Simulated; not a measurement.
# SiRh: which structure is lowest, part 3 of 4

Aim: relax 2 candidate structures of SiRh by the same steps and rank them by energy.

DFT PBE, scalar-relativistic, plane waves, PAW. Earlier steps stand in the parts before.

### 8 The relaxation (candidate B)

input.yaml reads:

```yaml
crystal:
  lattice:
    - [4.7181654669, 0.0, 0.0]
    - [0.0, 4.7181654669, 0.0]
    - [0.0, 0.0, 4.7181654669]
  atoms:
    - { symbol: Si, position: [0.1581013058, 0.3418986942, 0.6581013058] }
    - { symbol: Si, position: [0.3418986942, 0.6581013058, 0.1581013058] }
    - { symbol: Si, position: [0.6581013058, 0.1581013058, 0.3418986942] }
    - { symbol: Si, position: [0.8418986942, 0.8418986942, 0.8418986942] }
    - { symbol: Rh, position: [0.8469912581, 0.6530087419, 0.3469912581] }
    - { symbol: Rh, position: [0.6530087419, 0.3469912581, 0.8469912581] }
    - { symbol: Rh, position: [0.3469912581, 0.8469912581, 0.6530087419] }
    - { symbol: Rh, position: [0.1530087419, 0.1530087419, 0.1530087419] }
basis:
  ecutwfc: 420
kpoints:
  mp_grid: { grid: [8, 8, 8] }
hamiltonian:
  xc: pbe
scf:
  occupations: { method: gaussian, width: 0.1 }
output:
  forces: true
  stress: true
  eigenvalues: true
  write_density: true
  write_potential: true
  elf: true
  volumetric_format: npy
relax:
  adjacent_minimum: "off"
  f_tol: 0.01
  max_steps: 80
  cell: { stress_tol: 0.05 }
```

Command:

```sh
> dft run input.yaml --threads 1 --pin off --max-ram 2560MiB --backend cpu --events-out ev --progress --plain --runs-dir out
```

Output:

```text
Warning: RAYON_NUM_THREADS=1 ignored (pool sized by the plan → 1); use --threads N
Engine: dft, aarch64-unknown-linux-gnu
Pseudopotentials: kind: paw
Pseudopotential: Si, paw, valence charge 4, recommended cutoff 420 eV (normal), Si.paw
Pseudopotential: Rh, paw, valence charge 17, recommended cutoff 420 eV (normal), Rh.paw
Functional definition: PBE
  parameter kappa = 0.804
  parameter beta = 0.06672455060314922
  exchange = pbe_x(kappa = kappa, mu = beta*pi^2/3)
  correlation = pbe_c(beta = beta)
Crystal: 8 atoms, lattice volume = 105.031 Å³
Basis set: ecut = 420 eV, 2103 PW (Γ), exchange–correlation on 64×64×64 points (8 copies of the dense FFT grid, shifted against one another)
Bands: 51, of which v1, the nominal top of the filled ones, is band 42 counted from 1 (41 counted from 0)
Symmetry: 12 space group operations
Space group: P213 (ITA 198), of the structure as read, at distance tolerance 4.7e-5 Å
k-points: 45 of 512 (time reversal used)
Non-local potential: Si, projectors of the file, l = 0: 2, l = 1: 2, l = 2: 2
Non-local potential: Rh, projectors of the file, l = 0: 3, l = 1: 2, l = 2: 2, l = 3: 1
PAW form: soft (Blöchl's): semilocal exchange-correlation on the pseudo side does not see the compensation charge
PAW one-centre angular grid: Si, 110 points (default); XC on 64 Gauss nodes
PAW one-centre angular grid: Rh, 590 points (default); XC on 64 Gauss nodes
Initial density: superposition of atomic densities (neutral atoms: chi_scale 0, normalization atom), corrected by the library's trained network
Initial wavefunctions: pseudopotential atomic-orbital guess
Functional: x = pbe(κ = 0.804, μ = 0.2195149727645171), c = pbe(β = 0.06672455060314922)
SCF iter   1: F=—  HF=-28161.106689 eV  |F-HF|=—  |Δ(HF+E_count)|=         —  Δρ=5.91e-3  dr2=8.07e-3  ethr=1.77e-3  ⟨swp⟩=6.9  Hψ=8917  notcnv=0  defer=4
preconditioner: auto → Kerker (q_TF=auto, 2.629 Å⁻¹)  [metal: Δε(μ)=0.016 eV  Ē_g=7.383 eV  σ=0.100 eV  W_gap=0.09  n_scr=26 (ndim 8)  ℏωp=26.1 eV  f_vac=0.000  D(μ)=0.95/eV (n_scr^D=0)]
SCF iter   2: F=—  HF=-28161.109549 eV  |F-HF|=—  |Δ(HF+E_count)|=   2.86e-3  Δρ=3.26e-3  dr2=2.65e-3  ethr=9.61e-6  ⟨swp⟩=2.1  Hψ=3067  notcnv=0  defer=6
SCF iter   3: F=—  HF=-28161.110567 eV  |F-HF|=—  |Δ(HF+E_count)|=   1.02e-3  Δρ=4.70e-4  dr2=1.98e-4  ethr=3.16e-6  ⟨swp⟩=2.1  Hψ=3340  notcnv=0  defer=6
SCF iter   4: F=—  HF=-28161.110553 eV  |F-HF|=—  |Δ(HF+E_count)|=   1.45e-5  Δρ=1.96e-4  dr2=3.28e-5  ethr=2.36e-7  ⟨swp⟩=2.0  Hψ=3077  notcnv=0  defer=6
SCF iter   5: F=—  HF=-28161.110374 eV  |F-HF|=—  |Δ(HF+E_count)|=   1.79e-4  Δρ=3.16e-5  dr2=8.05e-7  ethr=3.90e-8  ⟨swp⟩=2.0  Hψ=3224  notcnv=0  defer=6
SCF iter   6: F=-28161.110374 eV  HF=-28161.110374 eV  |F-HF|=1.62e-8  |Δ(HF+E_count)|=   1.19e-7  Δρ=6.31e-6  dr2=4.60e-8  ethr=1.19e-10  ⟨swp⟩=12.8  Hψ=15450  notcnv=0
SCF 1 converged in 6 iterations: F = -28161.110374 eV  dr2 = 4.60e-8
relax step   1: F+E_penalty+E_count = -28161.11037391 eV  Δ(F+E_penalty+E_count) = +0.000e0 eV  max|allowed force component| = 1.454e-2 eV/Å  Δτ_max = 0.0000 Å  P = -0.063 GPa  Ω = 105.031 Å³  (6 SCF iters, dr2 threshold 1.00e-7 eV, accepted)
Crystal: 8 atoms, lattice volume = 104.999 Å³
Initial density: handed on by an earlier stage of this run
Initial wavefunctions: those handed on with the density
iter 1 solved again at ethr=1.74e-8 eV; its pass at ethr=3.10e-3 eV (dr2=1.46e-5 eV) is discarded
SCF iter   1: F=—  HF=-28161.110707 eV  |F-HF|=—  |Δ(HF+E_count)|=         —  Δρ=1.88e-4  dr2=1.56e-5  ethr=1.74e-8  ⟨swp⟩=2.0  Hψ=8914  notcnv=0
preconditioner: auto → Kerker (q_TF=auto, 2.629 Å⁻¹)  [metal: Δε(μ)=0.016 eV  Ē_g=7.384 eV  σ=0.100 eV  W_gap=0.09  n_scr=26 (ndim 8)  ℏωp=26.1 eV  f_vac=0.000  D(μ)=0.96/eV (n_scr^D=0)]
SCF iter   2: F=—  HF=-28161.110531 eV  |F-HF|=—  |Δ(HF+E_count)|=   1.76e-4  Δρ=1.08e-4  dr2=6.05e-6  ethr=1.74e-8  ⟨swp⟩=1.0  Hψ=2295  notcnv=0
SCF iter   3: F=—  HF=-28161.110521 eV  |F-HF|=—  |Δ(HF+E_count)|=   1.06e-5  Δρ=1.26e-5  dr2=1.54e-7  ethr=7.20e-9  ⟨swp⟩=2.1  Hψ=3472  notcnv=0
iter 4 did not close the SCF: its close was put off for the readings that it lacked (scf_convergence_deferred on its scf_iter line)
SCF iter   4: F=-28161.110521 eV  HF=-28161.110521 eV  |F-HF|=1.52e-9  |Δ(HF+E_count)|=   4.13e-8  Δρ=3.63e-6  dr2=6.71e-9  ethr=1.84e-10  ⟨swp⟩=2.0  Hψ=3378  notcnv=0
iter 5 did not close the SCF: its close was put off for the readings that it lacked (scf_convergence_deferred on its scf_iter line)
SCF iter   5: F=-28161.110521 eV  HF=-28161.110521 eV  |F-HF|=5.46e-10  |Δ(HF+E_count)|=  3.78e-10  Δρ=8.97e-7  dr2=1.01e-9  ethr=7.99e-12  ⟨swp⟩=2.5  Hψ=3858  notcnv=0
SCF iter   6: F=-28161.110521 eV  HF=-28161.110521 eV  |F-HF|=2.18e-11  |Δ(HF+E_count)|=  1.53e-10  Δρ=2.85e-7  dr2=6.98e-11  ethr=1.20e-12  ⟨swp⟩=4.0  Hψ=11528  notcnv=0
SCF 2 converged in 6 iterations: F = -28161.110521 eV  dr2 = 6.98e-11
relax step   2: F+E_penalty+E_count = -28161.11052080 eV  Δ(F+E_penalty+E_count) = -1.469e-4 eV  max|allowed force component| = 1.106e-2 eV/Å  Δτ_max = 0.0014 Å  P = +0.018 GPa  Ω = 104.999 Å³  energy of the carried Pulay correction = +1.586e-5 eV  (6 SCF iters, accepted)
Crystal: 8 atoms, lattice volume = 105.060 Å³
iter 1 solved again at ethr=4.28e-7 eV; its pass at ethr=3.10e-3 eV (dr2=3.60e-4 eV) is discarded
SCF iter   1: F=—  HF=-28161.110905 eV  |F-HF|=—  |Δ(HF+E_count)|=         —  Δρ=7.82e-4  dr2=3.74e-4  ethr=4.28e-7  ⟨swp⟩=2.1  Hψ=8970  notcnv=0
preconditioner: auto → Kerker (q_TF=auto, 2.628 Å⁻¹)  [metal: Δε(μ)=0.015 eV  Ē_g=7.381 eV  σ=0.100 eV  W_gap=0.08  n_scr=26 (ndim 8)  ℏωp=26.1 eV  f_vac=0.000  D(μ)=0.96/eV (n_scr^D=0)]
SCF iter   2: F=—  HF=-28161.110864 eV  |F-HF|=—  |Δ(HF+E_count)|=   4.11e-5  Δρ=4.40e-4  dr2=1.26e-4  ethr=4.28e-7  ⟨swp⟩=1.0  Hψ=2295  notcnv=0
SCF iter   3: F=—  HF=-28161.110835 eV  |F-HF|=—  |Δ(HF+E_count)|=   2.82e-5  Δρ=5.70e-5  dr2=4.49e-6  ethr=1.50e-7  ⟨swp⟩=2.0  Hψ=3444  notcnv=0
SCF iter   4: F=—  HF=-28161.110674 eV  |F-HF|=—  |Δ(HF+E_count)|=   1.61e-4  Δρ=1.96e-5  dr2=2.21e-7  ethr=5.35e-9  ⟨swp⟩=2.0  Hψ=3467  notcnv=0
SCF iter   5: F=—  HF=-28161.110674 eV  |F-HF|=—  |Δ(HF+E_count)|=   2.13e-8  Δρ=4.56e-6  dr2=1.75e-8  ethr=2.63e-10  ⟨swp⟩=2.3  Hψ=3516  notcnv=0
SCF iter   6: F=-28161.110674 eV  HF=-28161.110674 eV  |F-HF|=5.02e-10  |Δ(HF+E_count)|=   3.17e-9  Δρ=1.64e-6  dr2=1.48e-9  ethr=9.10e-12  ⟨swp⟩=7.1  Hψ=11989  notcnv=0
SCF 3 converged in 6 iterations: F = -28161.110674 eV  dr2 = 1.48e-9
relax step   3: F+E_penalty+E_count = -28161.11067400 eV  Δ(F+E_penalty+E_count) = -1.532e-4 eV  max|allowed force component| = 1.174e-3 eV/Å  Δτ_max = 0.0056 Å  P = -0.070 GPa  Ω = 105.060 Å³  energy of the carried Pulay correction = -1.375e-5 eV  (6 SCF iters, dr2 threshold 7.64e-9 eV, accepted)
Crystal: 8 atoms, lattice volume = 105.015 Å³
iter 1 solved again at ethr=1.22e-8 eV; its pass at ethr=3.10e-3 eV (dr2=1.03e-5 eV) is discarded
SCF iter   1: F=—  HF=-28161.110865 eV  |F-HF|=—  |Δ(HF+E_count)|=         —  Δρ=1.06e-4  dr2=1.10e-5  ethr=1.22e-8  ⟨swp⟩=2.0  Hψ=9621  notcnv=0
preconditioner: auto → Kerker (q_TF=auto, 2.629 Å⁻¹)  [metal: Δε(μ)=0.015 eV  Ē_g=7.383 eV  σ=0.100 eV  W_gap=0.09  n_scr=26 (ndim 8)  ℏωp=26.1 eV  f_vac=0.000  D(μ)=0.95/eV (n_scr^D=0)]
SCF iter   2: F=—  HF=-28161.110705 eV  |F-HF|=—  |Δ(HF+E_count)|=   1.60e-4  Δρ=5.63e-5  dr2=3.03e-6  ethr=1.22e-8  ⟨swp⟩=1.0  Hψ=2351  notcnv=0
SCF iter   3: F=—  HF=-28161.110705 eV  |F-HF|=—  |Δ(HF+E_count)|=   5.36e-7  Δρ=9.27e-6  dr2=7.21e-8  ethr=3.60e-9  ⟨swp⟩=2.5  Hψ=3428  notcnv=0
iter 4 did not close the SCF: its close was put off for the readings that it lacked (scf_convergence_deferred on its scf_iter line)
SCF iter   4: F=-28161.110705 eV  HF=-28161.110705 eV  |F-HF|=1.44e-9  |Δ(HF+E_count)|=   1.52e-8  Δρ=1.62e-6  dr2=3.19e-9  ethr=8.58e-11  ⟨swp⟩=2.8  Hψ=3456  notcnv=0
iter 5 did not close the SCF: its close was put off for the readings that it lacked (scf_convergence_deferred on its scf_iter line)
SCF iter   5: F=-28161.110705 eV  HF=-28161.110705 eV  |F-HF|=8.73e-11  |Δ(HF+E_count)|=  4.37e-10  Δρ=6.18e-7  dr2=2.38e-10  ethr=3.79e-12  ⟨swp⟩=2.4  Hψ=3570  notcnv=0
SCF iter   6: F=-28161.110705 eV  HF=-28161.110705 eV  |F-HF|=7.28e-12  |Δ(HF+E_count)|=  4.37e-11  Δρ=2.22e-7  dr2=1.75e-11  ethr=1.00e-12  ⟨swp⟩=5.0  Hψ=10485  notcnv=0
SCF 4 converged in 6 iterations: F = -28161.110705 eV  dr2 = 1.75e-11
relax step   4: F+E_penalty+E_count = -28161.11070472 eV  Δ(F+E_penalty+E_count) = -3.072e-5 eV  max|allowed force component| = 9.909e-4 eV/Å  Δτ_max = 0.0006 Å  P = +0.026 GPa  Ω = 105.015 Å³  energy of the carried Pulay correction = +7.826e-6 eV  (6 SCF iters, accepted)
Initial wavefunctions: pseudopotential atomic-orbital guess (no wavefunctions were taken with the density)
iter 1 solved again at ethr=3.11e-7 eV; its pass at ethr=3.10e-3 eV (dr2=2.61e-4 eV) is discarded
SCF iter   1: F=—  HF=-28161.110845 eV  |F-HF|=—  |Δ(HF+E_count)|=         —  Δρ=4.01e-6  dr2=1.51e-8  ethr=3.11e-7  ⟨swp⟩=3.0  Hψ=13994  notcnv=0
eigensolver tolerance schedule: the retry pair's looser diagonalisation over-reported the residual by 17309.61 of it (diagonalisation noise at an unbounded share of the residual, at the tolerance the schedule requests for it); recorded, not acted on — ethr = c·dr2/N_el stays at c = 1.0e-1
SCF iter   2: F=—  HF=-28161.110682 eV  |F-HF|=—  |Δ(HF+E_count)|=   1.62e-4  Δρ=1.86e-6  dr2=2.77e-9  ethr=1.80e-11  ⟨swp⟩=3.0  Hψ=5368  notcnv=0
SCF iter   3: F=—  HF=-28161.110682 eV  |F-HF|=—  |Δ(HF+E_count)|=  8.73e-11  Δρ=1.27e-6  dr2=1.26e-9  ethr=3.30e-12  ⟨swp⟩=1.0  Hψ=2295  notcnv=0
SCF iter   4: F=—  HF=-28161.110682 eV  |F-HF|=—  |Δ(HF+E_count)|=  2.91e-11  Δρ=4.57e-7  dr2=2.05e-10  ethr=1.50e-12  ⟨swp⟩=1.0  Hψ=2295  notcnv=0
SCF iter   5: F=—  HF=-28161.110682 eV  |F-HF|=—  |Δ(HF+E_count)|=  1.46e-11  Δρ=2.90e-7  dr2=8.63e-11  ethr=1.00e-12  ⟨swp⟩=1.0  Hψ=2295  notcnv=0
iter 6 did not close the SCF: its close was put off for the readings that it lacked (scf_convergence_deferred on its scf_iter line)
SCF iter   6: F=-28161.110682 eV  HF=-28161.110682 eV  |F-HF|=1.82e-11  |Δ(HF+E_count)|=  7.28e-12  Δρ=1.85e-7  dr2=3.26e-11  ethr=1.00e-12  ⟨swp⟩=1.0  Hψ=2295  notcnv=0
iter 7 did not close the SCF: its close was put off for the readings that it lacked (scf_convergence_deferred on its scf_iter line)
SCF iter   7: F=-28161.110682 eV  HF=-28161.110682 eV  |F-HF|=3.64e-12  |Δ(HF+E_count)|=    0.00e0  Δρ=9.55e-8  dr2=8.68e-12  ethr=1.00e-12  ⟨swp⟩=1.0  Hψ=2295  notcnv=0
iter 8 did not close the SCF: its close was put off for the readings that it lacked (scf_convergence_deferred on its scf_iter line)
SCF iter   8: F=-28161.110682 eV  HF=-28161.110682 eV  |F-HF|=7.28e-12  |Δ(HF+E_count)|=  7.28e-12  Δρ=3.04e-8  dr2=8.87e-13  ethr=1.00e-12  ⟨swp⟩=1.0  Hψ=2295  notcnv=0
iter 9 did not close the SCF: its close was put off for the readings that it lacked (scf_convergence_deferred on its scf_iter line)
SCF iter   9: F=-28161.110682 eV  HF=-28161.110682 eV  |F-HF|=3.64e-12  |Δ(HF+E_count)|=    0.00e0  Δρ=6.79e-9  dr2=4.29e-14  ethr=1.00e-12  ⟨swp⟩=1.0  Hψ=2295  notcnv=0
SCF iter  10: F=-28161.110682 eV  HF=-28161.110682 eV  |F-HF|=3.64e-12  |Δ(HF+E_count)|=  7.28e-12  Δρ=5.06e-10  dr2=4.62e-16  ethr=1.00e-12  ⟨swp⟩=2.5  Hψ=6579  notcnv=0
SCF 5 converged in 10 iterations: F = -28161.110682 eV  dr2 = 4.62e-16
relax step   5: F+E_penalty+E_count = -28161.11068206 eV  Δ(F+E_penalty+E_count) = +2.266e-5 eV  max|allowed force component| = 9.906e-4 eV/Å  Δτ_max = 0.0000 Å  P = +0.026 GPa  Ω = 105.015 Å³  stress off target by 2.64e-2 GPa  SCF on the basis re-selected at this cell (its energy is not comparable with the rows above)  (10 SCF iters)
basis re-selected at this cell: Δ(F+E_penalty+E_count) = +2.266e-5 eV, ΔP = +0.000 GPa vs the last step (what re-selecting the basis moved, of the pressure what is left beyond the Pulay correction that the steps carried, after the strain that the cell walked since its last selection, with what the two solves' SCF thresholds leave and, on support functions, any second-order correction that the steps lacked; it is no measure of the basis error at this ecutwfc). This SCF's stress stands 2.64e-2 GPa from its target on what of the cell is left free (relax.cell.stress_tol is 5.00e-2 GPa) and its largest allowed force component is 9.91e-4 eV/Å (relax.f_tol is 1.00e-2 eV/Å): within both
SCF converged after 10 iterations
Free energy (F): -28161.110682 eV
Harris-Foulkes:  -28161.110682 eV  (|F-HF|=3.64e-12)
Internal energy: -28161.105908 eV  (E = F + TS)
E sigma→0 (E₀):  -28161.108295 eV
Entropy (-TS):   -0.004774 eV (-0.597 meV/atom)
Fermi energy:    17.911057 eV
--- Per-component energies (eV) ---
  E_band       = -472.221211
  E_kinetic    = 2481.062178
  E_local      = -8498.860617  (includes V_loc(G=0)·N_el)
  E_nonlocal   = 1514.891171
  E_hartree    = 3222.280315
  E_xc         = -1118.762326
  E_vxc        = -1315.751002  (∫ρ·V_xc dr)
  E_paw        = -16400.585095  (= ΣΔE_a)
  E_vpaw       = -1098.127014  (= ΣTr[D̂ρ^β])
  E_aug_tail   = 0.003445  (compensation charges beyond the density's cutoff)
  E_ewald      = -9361.134980
  E_smearing   = -0.004774  (= −TS)
  E_closure    = -0.000000  (closes the sum)
  Σ components = -28161.110682   (vs F -28161.110682, Δ=0.00e0)
--- Forces (eV/Å), atoms counted from 1 ---
  atom   1  Si    -0.00099057     0.00099057    -0.00099057
  atom   2  Si     0.00099057    -0.00099057    -0.00099057
  atom   3  Si    -0.00099057    -0.00099057     0.00099057
  atom   4  Si     0.00099057     0.00099057     0.00099057
  atom   5  Rh    -0.00026286     0.00026286    -0.00026286
  atom   6  Rh     0.00026286    -0.00026286    -0.00026286
  atom   7  Rh    -0.00026286    -0.00026286     0.00026286
  atom   8  Rh     0.00026286     0.00026286     0.00026286
  max |Σ_I F_I| component: 1.17e-16 eV/Å
--- Stress (GPa, compression-positive) ---
        0.026430      -0.000000       0.000000
       -0.000000       0.026430      -0.000000
        0.000000      -0.000000       0.026430
  P = ⅓ Tr σ = 0.0264 GPa (0.264 kbar)
--- Band table (eV; the first three rows and the last of 45) ---
  k-point 0: bands = ["-60.8333", "-60.8056", "-60.8056", "-60.8056", "-28.8495", "-28.8495", "-28.8495", "-28.8004", "-28.8004", "-28.8004", "-28.7348", "-28.7108", "-28.7108", "-28.6657", "-28.6657", "-28.6657", "5.1682", "9.2449", "9.2449", "9.2449", "12.2199", "12.2199", "12.2199", "12.8598", "12.8598", "12.8598", "13.4884", "13.8644", "13.8644", "14.1051", "14.1051", "14.1051", "15.1263", "15.1263", "15.1263", "16.4821", "16.4821", "16.5084", "16.5084", "16.5084", "17.9290", "17.9290", "17.9290", "20.0837", "20.0837", "20.0837", "21.2747", "21.2747", "22.1653", "22.1653", "22.1653"]
  k-point 1: bands = ["-60.8325", "-60.8088", "-60.8054", "-60.8035", "-28.8590", "-28.8511", "-28.8369", "-28.8162", "-28.8047", "-28.7800", "-28.7378", "-28.7096", "-28.7069", "-28.6683", "-28.6681", "-28.6650", "5.2774", "8.7909", "9.2873", "9.5971", "11.8734", "12.2495", "12.4322", "12.5466", "12.7142", "13.3724", "13.5859", "13.7727", "13.8894", "13.9479", "14.1848", "14.1946", "14.9813", "15.1109", "15.2973", "16.2370", "16.2657", "16.4414", "16.5389", "16.8013", "17.7174", "17.8415", "18.3714", "19.7273", "19.9786", "20.3514", "20.9359", "21.3146", "22.0571", "22.1520", "22.2163"]
  k-point 2: bands = ["-60.8302", "-60.8129", "-60.8047", "-60.8024", "-28.8641", "-28.8553", "-28.8332", "-28.8147", "-28.8143", "-28.7581", "-28.7466", "-28.7072", "-28.6976", "-28.6744", "-28.6721", "-28.6665", "5.5978", "8.1985", "9.4068", "9.8495", "11.5192", "12.2161", "12.4400", "12.5571", "12.6489", "13.5336", "13.7033", "13.7749", "13.8498", "14.0929", "14.2561", "14.2861", "14.8808", "15.0896", "15.4391", "15.7893", "16.0887", "16.3020", "16.6522", "16.8010", "17.5813", "17.5979", "18.9791", "19.5083", "19.7856", "20.3759", "20.5788", "21.3872", "22.1014", "22.1551", "22.5022"]
  k-point 44: bands = ["-60.8125", "-60.8125", "-60.8125", "-60.8125", "-28.8558", "-28.8558", "-28.8558", "-28.8558", "-28.7525", "-28.7525", "-28.7525", "-28.7525", "-28.6688", "-28.6688", "-28.6688", "-28.6688", "8.6752", "8.6752", "8.6752", "8.6752", "11.3471", "11.3471", "11.3471", "11.3471", "13.3720", "13.3720", "13.3720", "13.3720", "13.7241", "13.7241", "13.7241", "13.7241", "15.7044", "15.7044", "15.7044", "15.7044", "15.9582", "15.9582", "15.9582", "15.9582", "17.4331", "17.4331", "17.4331", "17.4331", "21.9723", "21.9723", "21.9723", "21.9723", "23.2935", "23.2935", "23.2935"]
--- Relaxed structure (4 steps of the walk, 4 accepted, 1 SCFs on fresh bases) ---
  F+E_penalty+E_count = -28161.11068206 eV   max|allowed force component| = 9.906e-4 eV/Å   (the final SCF, on the basis selected at the relaxed cell)
  cell:  # Å, volume = 105.0153 Å³
    - [4.717922738739934, -8.345696425678023e-34, -2.5679065925163148e-34]
    - [-8.345696425678023e-34, 4.717922738739934, -6.419766481290787e-35]
    - [-2.5679065925163148e-34, -6.419766481290787e-35, 4.717922738739934]
  atoms:
    - { symbol: Si, position: [0.15817965102412856, 0.3418203489758714, 0.6581796510241288] }
    - { symbol: Si, position: [0.3418203489758714, 0.6581796510241288, 0.15817965102412856] }
    - { symbol: Si, position: [0.6581796510241288, 0.15817965102412856, 0.3418203489758714] }
    - { symbol: Si, position: [0.8418203489758712, 0.8418203489758712, 0.8418203489758712] }
    - { symbol: Rh, position: [0.8477783467249842, 0.6522216532750158, 0.34777834672498414] }
    - { symbol: Rh, position: [0.6522216532750158, 0.34777834672498414, 0.8477783467249842] }
    - { symbol: Rh, position: [0.34777834672498414, 0.8477783467249842, 0.6522216532750158] }
    - { symbol: Rh, position: [0.15222165327501574, 0.15222165327501574, 0.15222165327501574] }
```

Wall time 1.7 min (1 thread of Arm Neoverse V2, shared host); peak memory 0.45 GiB.

The steps of the relaxation:

| step | E - E(step 1) (eV/cell) | largest force component (eV/Å) | pressure (GPa) | volume (Å³) |
| --- | --- | --- | --- | --- |
| 1 | 0.0000 | 0.0145 | -0.06 | 105.03 |
| 2 | -0.0001 | 0.0111 | 0.02 | 105.00 |
| 3 | -0.0003 | 0.0012 | -0.07 | 105.06 |
| 4 | -0.0003 | 0.0010 | 0.03 | 105.02 |
| 5 | -0.0003 | 0.0010 | 0.03 | 105.02 |

Step 1 is the start. Step 5 repeats the geometry before it on a plane-wave basis chosen anew for that cell, so its energy need not be comparable with the rows above.

|  | before | after | change |
| --- | --- | --- | --- |
| a (Å) | 4.718 | 4.718 | 0.0 % |
| b (Å) | 4.718 | 4.718 | 0.0 % |
| c (Å) | 4.718 | 4.718 | 0.0 % |
| volume (Å³/atom) | 13.13 | 13.13 | 0.0 % |
| shortest distance (Å) | 2.499 | 2.497 | -0.1 % |
| space group (0.01 Å) | P2_13 | P2_13 | same |

Forces and stress were held to the start's 12 operations: a distortion of lower symmetry was not tested.

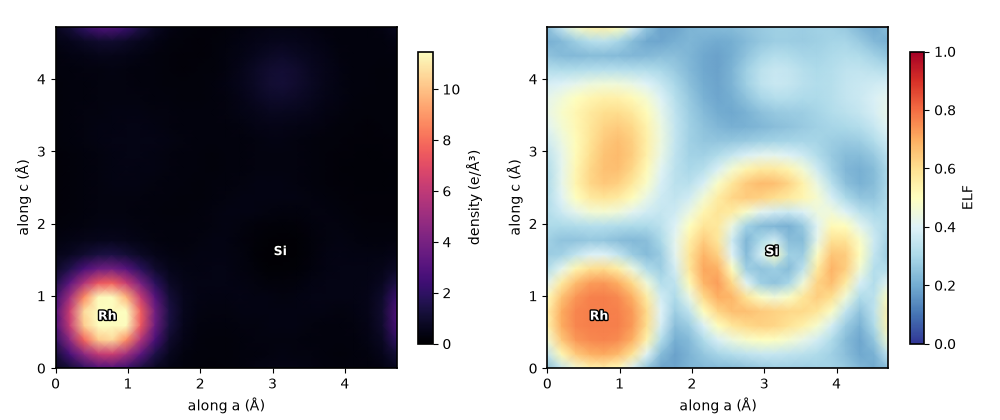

Density (left) and ELF (right) in a lattice plane of the grid's cell (edges 4.72 and 4.72 Å, at 0.152 of the third edge), which holds Si and Rh. Only atoms in the plane are labelled; the density scale stops at 11.48 e/Å³. Both are smooth fields of the valence electrons: close to the nuclei they are not physical.

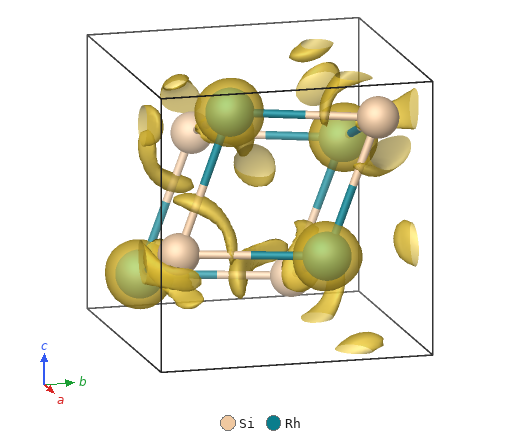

Surface of ELF = 0.67, drawn in one cell.

The highest ELF values outside the cores: 0.73 on the Si–Rh line, 0.9 Å from Si.

(Part 3 of 4 ends here.)
